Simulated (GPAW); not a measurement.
# TaP (I4_1md) in GPAW: single point with PBE

Aim: the single point of TaP with PBE.

Program: GPAW 26.7.0. These are calculated values, not measurements. Logs are shortened: lines on timing, memory, paths and dates and some standing lists are left out, and cuts for length are marked. The log counts tension as positive stress, the text compression.

### Step 1. Starting point

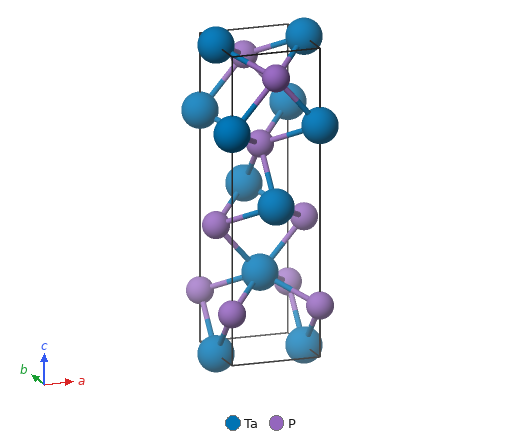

The structure, seen slightly off an axis (tantalum blue, phosphorus purple).

The cell is a database's computed one.

### Step 2. Single point, PBE

run.py reads:

```python
from ase.dft.bandgap import bandgap
from ase.io import read, write
from ase.units import GPa
from gpaw import GPAW, PW

atoms = read('POSCAR')

calc = GPAW(mode=PW(600),
            xc='PBE',
            kpts={'size': (11, 11, 11), 'gamma': True},
            occupations={'name': 'methfessel-paxton', 'order': 0, 'width': 0.012},
            nbands=34,
            convergence={'density': 1e-05, 'energy': 1e-05},
            maxiter=150,
            txt='gpaw.txt')
atoms.calc = calc
energy = atoms.get_potential_energy()
forces = atoms.get_forces()
stress = atoms.get_stress()
calc.write('gs.gpw')
write('result.traj', atoms)
print(f'Energy: {energy:.6f} eV')
print('Forces (eV/A):')
print(forces.round(4))
print('Stress (GPa):', (stress / GPa).round(3))
print('Fermi level:', round(calc.get_fermi_level(), 4), 'eV')
print(f'Gap: {bandgap(calc)[0]:.4f} eV, direct: {bandgap(calc, direct=True)[0]:.4f} eV')
```

POSCAR reads:

```
TaP
1.0
   -1.6624996000      1.6624996000      5.7006965200
    1.6624996000     -1.6624996000      5.7006965200
    1.6624996000      1.6624996000     -5.7006965200
Ta P
2 2
Direct
    0.7495844200      0.7495844200      0.0000000000
    0.4995844200      0.9995844200      0.5000000000
    0.1664175700      0.1664175700      0.0000000000
    0.9164175700      0.4164175700      0.5000000000
```

Potentials or basis: GPAW PAW data sets (gpaw-data 1.2.1), pw.

The run is started by

```
$ OMP_NUM_THREADS=1 python run.py
```

gpaw.txt:

```text
__  _  _
 | _ |_)|_||  |
 |__||  | ||/\| - 26.7.0

Input parameters:
  mode=PW(ecut=600.0),
  convergence={'density': 1e-05, 'energy': 1e-05},
  kpts=MonkhorstPack(size=(11, 11, 11), gamma=True),
  maxiter=150,
  nbands=34,
  occupations=Occupations(name='methfessel-paxton', order=0, width=0.012),
  xc=XC(name='PBE')

Diagonalizing LCAO Hamiltonian
Converting LCAO to pw mode

       Ta

        P  Ta

       P

Atoms  # Å, Bohr magnetons
|   | symbol |         x |         y |        z |    initial magnetic moments |
|---|--------|-----------|-----------|----------|-----------------------------|
| 0 |     Ta |  0.000000 | -0.000000 | 8.546307 | ( 0.0000,  0.0000,  0.0000) |
| 1 |     Ta |  1.662500 | -0.000000 | 5.695958 | ( 0.0000,  0.0000,  0.0000) |
| 2 |      P | -0.000000 |  0.000000 | 1.897392 | ( 0.0000,  0.0000,  0.0000) |
| 3 |      P |  0.000000 |  1.662500 | 4.747740 | ( 0.0000,  0.0000,  0.0000) |

Unit cell  # Å
| periodic |         x |         y |         z |  lengths |     angles |
|----------|-----------|-----------|-----------|----------|------------|
|      yes | -1.662500 |  1.662500 |  5.700697 | 6.166502 | 148.718864 |
|      yes |  1.662500 | -1.662500 |  5.700697 | 6.166502 | 148.718864 |
|      yes |  1.662500 |  1.662500 | -5.700697 | 6.166502 |  44.825289 |

Number of symmetries: 4
Symmetry operations  # r_c * U_cc + t_c -> r_c
|   | kind |            matrix            |
|---|------|------------------------------|
| 0 |  σ   |  1, 1, 1,  0, 0,-1,  0,-1, 0 |
| 1 |  E   |  1, 0, 0,  0, 1, 0,  0, 0, 1 |
| 2 |  C2  |  0, 1, 0,  1, 0, 0, -1,-1,-1 |
| 3 |  σ   |  0, 0,-1,  1, 1, 1, -1, 0, 0 |

BZ-sampling:
  Number of BZ points: 1331
  Number of IBZ points: 216

  Monkhorst-Pack size: [11, 11, 11]
  Monkhorst-Pack shift: [0, 0, 0]

K-points  # in reciprocal-cell coordinates
|     |                                coordinates |     weight |
|-----|--------------------------------------------|------------|
|   0 | (  0.00000000,   0.00000000,   0.00000000) | 0.00075131 |
|   1 | (  0.09090909,  -0.09090909,  -0.09090909) | 0.00150263 |
|   2 | (  0.09090909,  -0.09090909,   0.00000000) | 0.00300526 |
|   3 | (  0.09090909,  -0.09090909,   0.09090909) | 0.00150263 |
|   4 | (  0.09090909,   0.00000000,  -0.09090909) | 0.00300526 |
|   5 | (  0.09090909,   0.00000000,   0.00000000) | 0.00300526 |
|   6 | (  0.09090909,   0.09090909,  -0.09090909) | 0.00150263 |
|   7 | (  0.18181818,  -0.18181818,  -0.18181818) | 0.00150263 |
|   8 | (  0.18181818,  -0.18181818,  -0.09090909) | 0.00300526 |
|   9 | (  0.18181818,  -0.18181818,   0.00000000) | 0.00300526 |
| ... |                                            |            |
| 215 | (  0.45454545,   0.45454545,   0.45454545) | 0.00601052 |

Plane wave coefficients: 2131
Cutoff: 600.0 eV

Spin-components: 1 (collinear spins)
Bands:           34
Projectors:      22
Spin-degeneracy: 2
Datatype:        complex128

Parallelization:
  kpt:    1
  domain: 1
  band:   1

Density:
  Valence electrons: 36.0
  Components: 1
  Grid points: [35 35 35]
  Charge: 0.0  # |e|

Potential:
  Grid points: [35 35 35]

species:
  Ta:
    name:    Tantalum
    Z:       73.0
    valence: 13
    core:    60
    charge:  0.0  # [|e|]
    compensation charges:
      type: gauss
      rc: 0.42  # [Å]
      lmax: 2
    cutoffs:
      filter: 2.36  # [Å]
      core: 3.45  # [Å]
    projectors
    | kind |    occ | energy [eV] | rcut [Å] |
    |------|--------|-------------|----------|
    |   5s |  2.000 |     -72.790 |    1.365 |
    |   6s |  2.000 |      -5.429 |    1.365 |
    |   5p |  6.000 |     -39.427 |    1.349 |
    |   6p |  0.000 |      -1.396 |    1.349 |
    |   5d |  3.000 |      -3.603 |    1.307 |
    |    d |        |      23.609 |    1.307 |

    Using partial waves for Ta as LCAO basis

  P:
    name:    Phosphorus
    Z:       15.0
    valence: 5
    core:    10
    charge:  0.0  # [|e|]
    compensation charges:
      type: gauss
      rc: 0.30  # [Å]
      lmax: 2
    cutoffs:
      filter: 1.69  # [Å]
      core: 1.81  # [Å]
    projectors
    | kind |    occ | energy [eV] | rcut [Å] |
    |------|--------|-------------|----------|
    |   3s |  2.000 |     -13.968 |    0.953 |
    |   3p |  3.000 |      -5.506 |    0.953 |
    |    s |        |      13.244 |    0.953 |
    |    p |        |      21.705 |    0.953 |
    |    d |        |       0.000 |    0.953 |

    Using partial waves for P as LCAO basis

Reference energy: -866950.710119  # eV

eigensolver:
  PPCG
  Converge bands: occupied
  niter=2

density mixing:
  MSR1-Mixer
  Pratt-step length: 0.05
  Maximum mixing coefficient: 0.75
  Old densities: 10
  SVD Regularization: 0.005
  Good broyden scale: 1.0
  Trust region scale: 1.0
  Backstep threshold: 4.0
  History deletion threshold: 6.0
  Fourier metric: weight=20.0, sigma=0.015

occupation numbers:
  Methfessel-Paxton:
    width: 0.0120  # eV
    order: 0

poisson solver:
  ecut: 4800.0  # eV

xc functional:
  name: PBE with 2 nearest neighbor stencil

convergence criteria:
- Maximum integral of absolute [dens]ity change: 1e-05 electrons / valence electron
- Maximum [total energy] change in last 3 cyles: 1e-05 eV / valence electron
- Maximum integral of absolute [eigenst]ate change: 4e-08 eV^2 / valence electron
maximum number of iterations: 150

SCF iterations
|iter     | |      energy | eigst |  dens |
|---------|-|-------------|-------|-------|
|iter:   1| |  -34.690532 | +0.27 |       |
|iter:   2| |  -34.604565 | -2.15 | -1.19 |
|iter:   3| |  -34.242123 | -1.55 | -1.23 |
|iter:   4| |  -34.254904 | -3.31 | -1.78 |
|iter:   5| |  -34.261128 | -3.56 | -2.09 |
|iter:   6| |  -34.261100 | -4.94 | -2.99 |
|iter:   7| |  -34.261116c| -6.34 | -3.75 |
|iter:   8| |  -34.261099c| -6.81 | -3.58 |
|iter:   9| |  -34.261099c| -7.76c| -4.29 |
|iter:  10| |  -34.261099c| -8.26c| -5.03c|

Converged in 10 steps
Energy contributions relative to reference atoms: (reference = -866950.710119)

Energy contributions:
  Kinetic:          30.987646
  Coulomb:         -30.459137
  Zero:             -0.519734
  External:          0.000000
  Xc:              -34.269833
  Entropy:          -0.000081
  Spinorbit:         0.000000
  ----------------------------
  Free energy:     -34.261139
  Extrapolated:    -34.261099

dipole moment: (-7.739194, -13.144213, 64.577719)  # |e|*Ang

Fermi level: 11.513
Eigenvalues  # (at kpt = [0.000, 0.000, 0.000])
| band index |      eig [eV] | occ [0-2] |
|------------|---------------|-----------|
|          0 |       -56.385 |     2.000 |
|        ... |               |           |
|         10 |         4.474 |     2.000 |
|         11 |         8.139 |     2.000 |
|         12 |         8.980 |     2.000 |
|         13 |         8.980 |     2.000 |
|         14 |         9.025 |     2.000 |
|         15 |         9.535 |     2.000 |
[... 8 lines left out ...]
|         24 |        15.856 |     0.000 |
|         25 |        15.856 |     0.000 |
|        ... |               |           |
|         33 |        24.058 |     0.000 |

No gap
No difference between direct/indirect transitions

Forces  # eV/Ang
|       x |       y |        z |
|---------|---------|----------|
| 0.00000 | 0.00000 | -0.01382 |  # Ta   0
| 0.00000 | 0.00000 | -0.01270 |  # Ta   1
| 0.00000 | 0.00000 |  0.01295 |  # P    2
| 0.00000 | 0.00000 |  0.01354 |  # P    3

Stress tensor  # eV/Ang^3
|         x |         y |         z |
|-----------|-----------|-----------|
| -0.016158 |  0.000000 |  0.000000 |
|  0.000000 | -0.016159 | -0.000000 |
|  0.000000 | -0.000000 | -0.011485 |

# Writing to gs.gpw (mode='')
```

Wall time 12 min (1 thread of Arm Neoverse V1, shared host); peak memory 0.55 GiB.

What came out:

```
Free energy            : -34.2611 eV
Pressure               : 2.3 GPa
Largest force          : 0.014 eV/Å
Band gap on the k mesh : none (metal or under the smearing width)
```

Forces in eV/Å, atoms in the order of the input:
```
Ta   0.000  0.000 -0.014
Ta   0.000  0.000 -0.013
P    0.000  0.000  0.013
P    0.000  0.000  0.014
```

Stress tensor (GPa, compression positive):
```
2.59 0.00 0.00
0.00 2.59 0.00
0.00 0.00 1.84
```

Caveat: the program warned that so skewed a cell can give wrong results.
